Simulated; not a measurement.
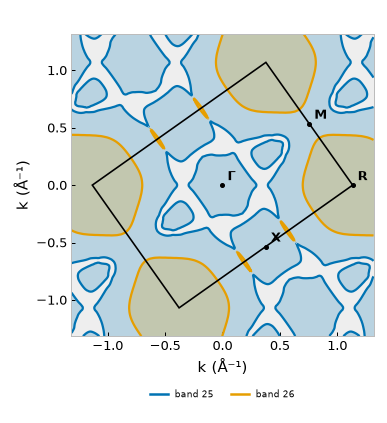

LaTl₃ (space group Pm-3m, No. 221): cut through the Fermi surface in the plane through Γ, R and M, filled states shaded.

Level of theory: DFT PBE, scalar-relativistic, plane waves, PAW; levels and slopes on a dense k mesh at the converged density. No spin polarisation. Mesh 24×24×24, interpolated with the band slopes. Unrelaxed database geometry (residual pressure 3 GPa).

**At which labelled points is each band filled?**

```tsv
band	Γ	R	M	X
band 25	filled	filled	filled	filled
band 26	empty	filled	empty	empty
```

Spin-orbit coupling is left out; with La and Tl it can split, shift or remove sheets. A band edge lies within 0.03 eV of the Fermi level, so pockets and density of states there aren't settled.

Run time: the run behind this (4 atoms in its input) needed 2.2 min on one thread of Arm Neoverse N1, with a peak memory of 0.89 GiB. The host was shared, and the program was a development build.
